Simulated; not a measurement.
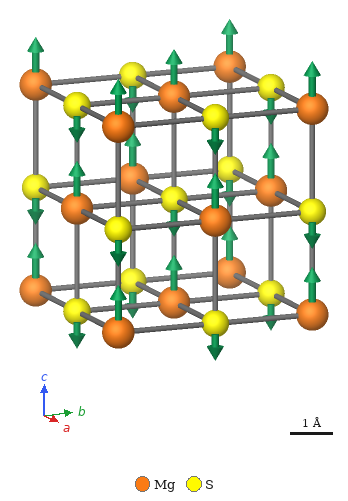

The lowest optical mode of solid MgS relaxed at 9 GPa, space group Fm-3m (No. 225), at the zone centre. Displacements are drawn as green arrows; their common scale and sign are arbitrary. Style: ball-and-stick. Shown: the conventional cell (4 times the calculation's cell), slightly off an axis. Lengths and directions refer to the drawn axes.

These are results of DFT PBEsol, scalar-relativistic, plane waves, PAW, not measurements.

Input
```yaml
crystal:
  lattice:
    - [0.0, 2.5103794373, 2.5103794373]
    - [2.5103794373, 0.0, 2.5103794373]
    - [2.5103794373, 2.5103794373, 0.0]
  atoms:
    - { symbol: Mg, position: [0.0, 0.0, 0.0] }
    - { symbol: S, position: [0.5, 0.5, 0.5] }
basis:
  ecutwfc: 420
kpoints:
  mp_grid: { grid: [8, 8, 8] }
hamiltonian:
  xc: pbesol
scf:
  occupations: { method: fixed }
output:
  eigenvalues: true
phonons:
  method: dfpt
  dielectric: true
  rigid_motions: translations
  eigenvectors: true
```

Command:
```bash
dft run input.yaml --threads 1 --pin off --max-ram 1228MiB --backend cpu --events-out ev --progress --plain --runs-dir out
```

Frequencies are those without the non-analytic (LO–TO) term.

> Is this crystal at a minimum with respect to the drawn distortion?

Yes: this softest mode has a real frequency, and so have all others here. That speaks for this wave vector alone: the rest of the zone wasn't checked in this run. This is the T₁u mode (triply degenerate; one member of the set is drawn) at 9.2 THz, the only optical level, infrared-active by symmetry. The Mg sublattice moves against the S sublattice, along c; it stretches the shortest Mg–S bonds (2.51 Å); the kinetic energy is shared as Mg 57 %, S 43 %. Its infrared intensity is 25 (D/Å)²/amu for the set. The value is the transverse one; the longitudinal partner lies at 441 cm⁻¹.

Run time: the PBEsol phonon run behind this took 12 s of wall time on one thread (processor not recorded). The program was a development build.
